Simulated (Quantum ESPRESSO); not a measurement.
**SrNbO3: geometry relaxation (part 2 of 2)**

The same run, continued: SrNbO3 (P4/mmm, 5 atoms in the cell); Kohn-Sham DFT of a periodic cell, PBEsol, GBRV 1.5 PBEsol, no spin polarisation (Quantum ESPRESSO 7.5); cutoff 612.26 eV, 7×7×7 k-mesh, fermi-dirac of 0.05 eV. The structure derives from a Materials Project entry.

Geometry of the input (Å; fractional positions):
```
4.2325  0.0000  0.0000
0.0000  4.0697  0.0000
0.0000  0.0000  4.0697
Nb 0.0000  0.0000  0.0000
Sr 0.5000  0.5000  0.5000
O  0.5000  0.0000  0.0000
O  0.0000  0.0000  0.5000
O  0.0000  0.5000  0.0000
```

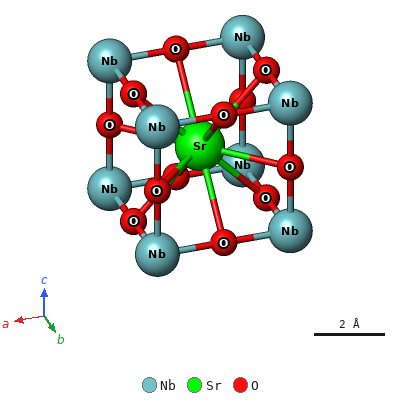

Figure 1. The starting structure (ball-and-stick view of the cell of the calculation, set on other vectors, seen at an oblique angle). An atom can appear more than once, as a periodic image.

**Output, continued**
```
   -44.2438 -23.9203 -20.5113 -20.5098 -20.3622  -7.4488  -6.9524  -6.7946
    -5.9008  -5.7447  -5.6052   5.4332   5.5583   5.8733   6.4940   6.7735
     7.4971   7.8191   7.9998   8.4979  12.8848  13.0098  13.5469  15.0324
    16.0682  16.1421  16.4363  17.0357  17.5620

          k = 0.0000 0.2971 0.4457 (  2427 PWs)   bands (ev):

   -44.2433 -23.9164 -20.5545 -20.5098 -20.3606  -7.4185  -6.8428  -6.7085
    -5.8906  -5.6714  -5.5792   4.7396   5.1612   5.6759   6.4244   6.5301
     7.5153   7.7524   7.9095   8.6311  12.9995  13.7423  14.1478  15.1885
    16.4832  16.7115  16.9084  17.1660  17.5976

          k = 0.0000 0.4457 0.4457 (  2440 PWs)   bands (ev):

   -44.2428 -23.9122 -20.5543 -20.5540 -20.3590  -7.1571  -6.8399  -6.7558
    -5.8792  -5.5917  -5.5754   4.6523   4.7561   4.8650   6.3181   6.3460
     7.6761   7.7450   7.7947   8.9393  13.7523  13.7690  14.6158  15.1799
    16.7732  16.8404  17.5925  17.7469  17.8932

          k = 0.1429 0.0000 0.0000 (  2425 PWs)   bands (ev):

   -44.2456 -23.9321 -20.4320 -20.4320 -20.3831  -7.7352  -7.2213  -6.8791
    -5.8943  -5.8943  -5.8448   6.5013   6.9317   6.9317   7.8151   7.8758
     7.8758   7.9895   8.5061   8.5061  11.4093  11.7166  11.7166  14.1619
    14.3623  14.6315  15.2586  15.4477  17.1375

          k = 0.1429 0.0000 0.1486 (  2424 PWs)   bands (ev):

   -44.2453 -23.9302 -20.4570 -20.4311 -20.3822  -7.6875  -7.1509  -6.9251
    -5.8893  -5.8592  -5.7790   6.3987   6.6346   6.8873   7.3006   7.6726
     7.8986   7.9592   8.2149   8.3902  11.7385  11.9299  12.0755  14.5147
    14.6464  14.8974  15.4028  16.0330  17.1102

          k = 0.1429 0.0000 0.2971 (  2406 PWs)   bands (ev):

   -44.2446 -23.9259 -20.5120 -20.4291 -20.3805  -7.7008  -6.9762  -6.8674
    -5.8780  -5.8418  -5.6025   5.5972   6.2479   6.7758   6.7766   7.2673
     7.4043   7.9267   8.0966   8.2652  11.8450  12.9334  12.9576  15.2221
    15.3423  15.4155  15.6728  16.8930  17.3128

          k = 0.1429 0.0000 0.4457 (  2413 PWs)   bands (ev):

   -44.2441 -23.9224 -20.5553 -20.4275 -20.3791  -7.7659  -6.9843  -6.5828
    -5.8689  -5.8110  -5.4828   4.7469   5.9766   6.6112   6.6676   7.0127
     7.1862   7.8985   7.9538   8.2071  11.9295  13.7338  13.7568  15.3588
    15.8301  16.0424  16.4402  16.7114  17.5374

          k = 0.1429 0.1486 0.1486 (  2419 PWs)   bands (ev):

   -44.2450 -23.9282 -20.4565 -20.4558 -20.3814  -7.6076  -7.1216  -6.9352
    -5.8736  -5.8679  -5.7158   6.2558   6.5683   6.6497   7.1758   7.2295
     7.6222   8.1422   8.1582   8.2168  12.0788  12.1533  12.2591  14.7642
    14.9135  15.1592  15.8285  16.3324  17.1951

          k = 0.1429 0.1486 0.2971 (  2412 PWs)   bands (ev):

   -44.2443 -23.9237 -20.5114 -20.4543 -20.3796  -7.5769  -6.9541  -6.8753
    -5.8962  -5.8121  -5.6021   5.5789   6.0970   6.4030   6.7088   6.8513
     7.4715   7.9815   8.0867   8.1823  12.2194  12.9980  13.0793  15.3270
    15.5995  15.7009  16.0399  17.0758  17.4004

          k = 0.1429 0.1486 0.4457 (  2414 PWs)   bands (ev):

   -44.2438 -23.9202 -20.5549 -20.4529 -20.3781  -7.6328  -6.9180  -6.6239
    -5.9197  -5.7384  -5.5285   4.7460   5.8047   6.1876   6.5028   6.7704
     7.5397   7.8024   8.0311   8.0608  12.3065  13.7777  13.8244  15.7011
    16.0080  16.1968  16.5914  16.9757  17.2879

          k = 0.1429 0.2971 0.2971 (  2412 PWs)   bands (ev):

   -44.2437 -23.9189 -20.5107 -20.5096 -20.3777  -7.3693  -6.9192  -6.7911
    -5.8958  -5.7855  -5.5936   5.4305   5.5609   5.8995   6.2274   6.4893
     7.2056   7.9616   8.0886   8.5062  13.0379  13.1269  13.5844  15.5452
    16.1255  16.1988  16.5538  17.2445  17.4480

          k = 0.1429 0.2971 0.4457 (  2424 PWs)   bands (ev):

   -44.2431 -23.9151 -20.5541 -20.5092 -20.3761  -7.3279  -6.7909  -6.6940
    -5.9288  -5.6877  -5.6044   4.7413   5.2141   5.6839   6.1106   6.3145
     7.2299   7.9311   8.0298   8.6358  13.1503  13.8287  14.1778  15.7620
    16.4262  16.6689  16.9468  17.0876  17.4927

          k = 0.1429 0.4457 0.4457 (  2426 PWs)   bands (ev):

   -44.2426 -23.9110 -20.5536 -20.5534 -20.3744  -7.0530  -6.7913  -6.6989
    -5.9155  -5.6559  -5.6244   4.6543   4.8373   4.8889   6.0886   6.1233
     7.1807   8.0023   8.0497   8.9464  13.8553  13.8744  14.6567  15.6019
    16.8050  17.0367  17.0773  17.1118  18.0697

          k = 0.2857 0.0000 0.0000 (  2417 PWs)   bands (ev):

   -44.2453 -23.9298 -20.4308 -20.4308 -20.4160  -7.8474  -7.2136  -6.6418
    -5.8880  -5.8880  -5.6718   5.8266   6.8983   6.8983   7.1793   7.4630
     7.4630   7.5827   8.4196   8.4196  11.4945  12.5982  12.5982  14.9214
    14.9490  15.2688  15.4759  16.6639  16.8590

          k = 0.2857 0.0000 0.1486 (  2410 PWs)   bands (ev):

   -44.2449 -23.9277 -20.4561 -20.4299 -20.4155  -7.7588  -7.1469  -6.7342
    -5.8822  -5.7892  -5.6738   5.7987   6.3985   6.7882   6.8405   7.3355
     7.4107   7.9323   8.1633   8.2517  11.9778  12.6276  12.7627  15.1875
    15.2386  15.5446  15.8421  16.9121  16.9924

          k = 0.2857 0.0000 0.2971 (  2417 PWs)   bands (ev):

   -44.2443 -23.9228 -20.5119 -20.4280 -20.4146  -7.6293  -6.9518  -6.8525
    -5.8693  -5.6980  -5.5879   5.5323   5.7001   6.0010   6.6900   7.0553
     7.3930   7.6314   8.0492   8.4774  12.6701  12.9855  13.3395  15.6126
    15.7992  16.1734  16.2942  17.1509  17.5003

          k = 0.2857 0.0000 0.4457 (  2411 PWs)   bands (ev):

   -44.2437 -23.9188 -20.5558 -20.4263 -20.4138  -7.5941  -6.9110  -6.7431
    -5.8589  -5.6510  -5.4819   4.7410   5.3236   5.8806   6.5437   6.8668
     7.3612   7.5779   7.9649   8.5426  12.7330  13.7498  13.9995  15.7811
    16.2542  16.5242  16.7949  17.2232  17.8923

          k = 0.2857 0.1486 0.1486 (  2402 PWs)   bands (ev):

   -44.2446 -23.9255 -20.4552 -20.4552 -20.4149  -7.6531  -7.0940  -6.7786
    -5.8966  -5.7580  -5.6497   5.7630   6.2584   6.5742   6.6931   6.8138
     7.4472   8.0126   8.0751   8.2393  12.3278  12.8053  12.8067  15.4264
    15.4341  15.7941  16.3202  16.9989  17.2591

          k = 0.2857 0.1486 0.2971 (  2407 PWs)   bands (ev):

   -44.2440 -23.9206 -20.5111 -20.4533 -20.4137  -7.4913  -6.9198  -6.8347
    -5.8976  -5.7355  -5.5777   5.5146   5.7021   6.0324   6.2875   6.5794
     7.1382   7.9875   8.0337   8.4967  12.8900  13.1547  13.3868  15.8185
    15.9326  16.2565  16.7148  17.1629  17.5698

          k = 0.2857 0.1486 0.4457 (  2414 PWs)   bands (ev):

   -44.2434 -23.9167 -20.5551 -20.4517 -20.4128  -7.4485  -6.8419  -6.7232
    -5.9138  -5.6597  -5.5396   4.7435   5.3736   5.8842   6.0674   6.5074
     7.1599   7.9246   7.9868   8.5596  12.9656  13.8641  14.0387  16.1168
    16.3296  16.6540  16.7941  17.2136  17.5394

          k = 0.2857 0.2971 0.2971 (  2417 PWs)   bands (ev):

   -44.2433 -23.9159 -20.5093 -20.5093 -20.4120  -7.2223  -6.8343  -6.7616
    -5.8874  -5.8389  -5.5902   5.4165   5.5681   5.7605   5.9758   6.0913
     6.2098   8.2765   8.3338   8.6123  13.4683  13.5042  13.6669  15.8798
    16.2885  16.3860  17.1447  17.2978  17.7481

          k = 0.2857 0.2971 0.4457 (  2415 PWs)   bands (ev):

   -44.2428 -23.9120 -20.5534 -20.5079 -20.4105  -7.1164  -6.6864  -6.6634
    -5.9745  -5.7540  -5.6511   4.7463   5.3129   5.6924   5.7120   5.8749
     6.2445   8.3364   8.4699   8.6944  13.5619  14.0974  14.2531  16.1310
    16.2727  16.3877  17.0505  17.6590  17.8522

          k = 0.2857 0.4457 0.4457 (  2403 PWs)   bands (ev):

   -44.2422 -23.9082 -20.5520 -20.5520 -20.4087  -6.8190  -6.6563  -6.5501
    -5.9844  -5.8257  -5.7528   4.6588   4.8829   5.0852   5.7325   5.7879
     6.0641   8.5282   8.5705   8.9634  14.1444  14.1713  14.7375  15.8114
    16.1619  16.2173  17.2856  18.0241  18.1342

          k = 0.4286 0.0000 0.0000 (  2421 PWs)   bands (ev):

   -44.2450 -23.9280 -20.4420 -20.4299 -20.4299  -7.9384  -7.2073  -6.4170
    -5.8828  -5.8828  -5.5509   5.1911   6.7982   6.9076   6.9076   7.1468
     7.1468   7.4137   8.3768   8.3768  11.5671  13.2996  13.2996  15.2486
    15.4410  15.4660  16.5296  16.6405  17.4553

          k = 0.4286 0.0000 0.1486 (  2405 PWs)   bands (ev):

   -44.2447 -23.9256 -20.4554 -20.4418 -20.4290  -7.8309  -7.1375  -6.5554
    -5.8765  -5.7534  -5.5706   5.1861   6.0948   6.6601   6.8299   7.0592
     7.2084   7.9175   8.0663   8.1932  12.0427  13.3112  13.3970  15.6224
    15.6891  15.7852  16.6451  16.8685  17.4692

          k = 0.4286 0.0000 0.2971 (  2409 PWs)   bands (ev):

   -44.2440 -23.9203 -20.5118 -20.4415 -20.4270  -7.6078  -6.9690  -6.7603
    -5.8623  -5.5933  -5.5575   5.1713   5.3715   5.6428   6.6272   6.8713
     7.3629   7.5890   7.9518   8.6359  13.0097  13.3383  13.8100  15.7819
    16.1592  16.6340  16.7941  17.3820  17.6736

          k = 0.4286 0.0000 0.4457 (  2420 PWs)   bands (ev):

   -44.2435 -23.9159 -20.5562 -20.4413 -20.4254  -7.4463  -6.8873  -6.8366
    -5.8508  -5.5512  -5.4460   4.7385   4.9654   5.1853   6.4474   6.7342
     7.4823   7.5346   7.8476   8.8588  13.3577  13.7625  14.3344  15.6959
    16.5355  16.7215  17.7150  17.8047  18.0027

          k = 0.4286 0.1486 0.1486 (  2413 PWs)   bands (ev):

   -44.2444 -23.9233 -20.4547 -20.4542 -20.4415  -7.7133  -7.0709  -6.6162
    -5.9160  -5.6709  -5.5934   5.1832   5.9605   6.4136   6.4837   6.7184
     7.5032   7.8763   8.0260   8.1689  12.3969  13.4134  13.4391  15.8732
    15.9227  16.2818  16.5730  17.1452  17.1509

          k = 0.4286 0.1486 0.2971 (  2405 PWs)   bands (ev):

   -44.2437 -23.9181 -20.5108 -20.4524 -20.4408  -7.4662  -6.9086  -6.7388
    -5.9181  -5.6427  -5.5582   5.1754   5.4247   5.6505   6.2663   6.3447
     7.1528   7.9518   7.9930   8.6464  13.2061  13.4864  13.8533  16.1046
    16.2984  16.5934  16.9526  17.1662  17.6258

          k = 0.4286 0.1486 0.4457 (  2405 PWs)   bands (ev):

   -44.2431 -23.9140 -20.5552 -20.4507 -20.4402  -7.2844  -6.8286  -6.7830
    -5.8994  -5.6107  -5.5159   4.7438   5.0733   5.1971   6.0611   6.3231
     7.1193   7.9581   7.9872   8.8729  13.5301  13.8991  14.3863  15.8330
    16.6763  17.0385  17.2239  17.2893  17.9830

          k = 0.4286 0.2971 0.2971 (  2412 PWs)   bands (ev):

   -44.2430 -23.9134 -20.5090 -20.5082 -20.4392  -7.1557  -6.7503  -6.6968
    -5.9851  -5.7489  -5.6059   5.1845   5.4583   5.5777   5.7045   5.8589
     6.0696   8.3674   8.4544   8.7394  13.7328  13.8887  13.9881  16.1687
    16.1756  16.4490  16.9374  17.6328  18.4764

          k = 0.4286 0.2971 0.4457 (  2406 PWs)   bands (ev):

   -44.2425 -23.9096 -20.5528 -20.5068 -20.4379  -6.9119  -6.6675  -6.6294
    -5.9952  -5.7777  -5.6968   4.7510   5.2045   5.3225   5.5685   5.7645
     5.8750   8.5530   8.5871   8.9090  13.9943  14.2787  14.4915  15.7047
    16.1865  16.3808  17.2633  17.8062  18.4120

          k = 0.4286 0.4457 0.4457 (  2405 PWs)   bands (ev):

   -44.2419 -23.9060 -20.5510 -20.5508 -20.4360  -6.5980  -6.4862  -6.4576
    -6.0237  -5.9887  -5.8958   4.6625   4.8923   5.2493   5.2906   5.5406
     5.5908   8.8805   8.9163   8.9792  14.4947  14.5659  14.7679  15.5365
    15.6297  15.7733  17.5089  17.9530  18.0581

     the Fermi energy is    12.3435 ev

!    total energy              =    -285.28876915 Ry
     estimated scf accuracy    <          1.8E-10 Ry
     smearing contrib. (-TS)   =      -0.00066606 Ry
     internal energy E=F+TS    =    -285.28810309 Ry

     The total energy is F=E-TS. E is the sum of the following terms:
     one-electron contribution =     -72.39898907 Ry
     hartree contribution      =      57.92387425 Ry
     xc contribution           =     -58.02558083 Ry
     ewald contribution        =    -212.78740744 Ry

     convergence has been achieved in  12 iterations

     negative rho (up, down):  6.623E-02 0.000E+00

     Forces acting on atoms (cartesian axes, Ry/au):

     atom    1 type  1   force =     0.00000000    0.00000000    0.00000000
     atom    2 type  2   force =     0.00000000    0.00000000    0.00000000
     atom    3 type  3   force =     0.00000000    0.00000000    0.00000000
     atom    4 type  3   force =     0.00000000    0.00000000    0.00000000
     atom    5 type  3   force =     0.00000000    0.00000000    0.00000000

     Total force =     0.000000     Total SCF correction =     0.000000

     Computing stress (Cartesian axis) and pressure

     negative rho (up, down):  6.623E-02 0.000E+00
          total   stress  (Ry/bohr**3)                   (kbar)     P=     -120.41
  -0.00117443   0.00000000   0.00000000         -172.77        0.00        0.00
   0.00000000  -0.00064056   0.00000000            0.00      -94.23        0.00
   0.00000000   0.00000000  -0.00064056            0.00        0.00      -94.23

     BFGS Geometry Optimization
     Energy error            =      0.0E+00 Ry
     Gradient error          =      0.0E+00 Ry/Bohr

     bfgs converged in   1 scf cycles and   0 bfgs steps
     (criteria: energy <  1.0E-05 Ry, force <  4.0E-04 Ry/Bohr)

     End of BFGS Geometry Optimization

     Final energy             =    -285.2887691521 Ry
Begin final coordinates

ATOMIC_POSITIONS (crystal)
Nb               0.0000000000        0.0000000000        0.0000000000
Sr               0.5000000000        0.5000000000        0.5000000000
O                0.5000000000        0.0000000000        0.0000000000
O                0.0000000000        0.0000000000        0.5000000000
O                0.0000000000        0.5000000000        0.0000000000
End final coordinates

=------------------------------------------------------------------------------=
   JOB DONE.
=------------------------------------------------------------------------------=
```

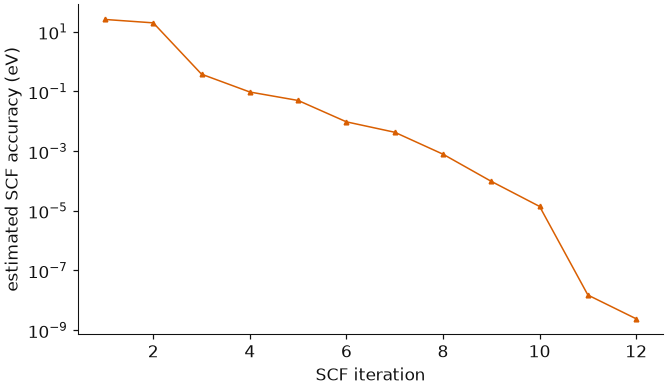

Figure 2. Convergence of the self-consistent field: estimated SCF accuracy against the iteration. The field takes 12 iterations in all.

**Results in brief**

```json
{"quantity": "outcome", "value": "converged"}
{"quantity": "space group (tolerance 0.01 Å)", "value": "P4/mmm (123)"}
{"quantity": "electrons treated", "value": "41"}
{"quantity": "free energy", "value": "−3881.5514 eV"}
{"quantity": "Fermi energy", "value": "12.343 eV"}
{"quantity": "gap on the k-point mesh", "value": "none (metallic)"}
{"quantity": "pressure", "value": "−12.04 GPa"}
{"quantity": "final volume", "value": "70.10 Å³"}
{"quantity": "largest force (length of the vector)", "value": "under 0.001 eV/Å"}
{"quantity": "hardware", "value": "2 threads of Arm Neoverse V2, 24 GiB of memory available, shared host"}
{"quantity": "wall time", "value": "31 s (CPU time 62 s)"}
{"quantity": "peak memory", "value": "0.34 GiB"}
```

Notes on the run: negative rho. The cell holds an odd number of electrons but the run has no spin polarisation.
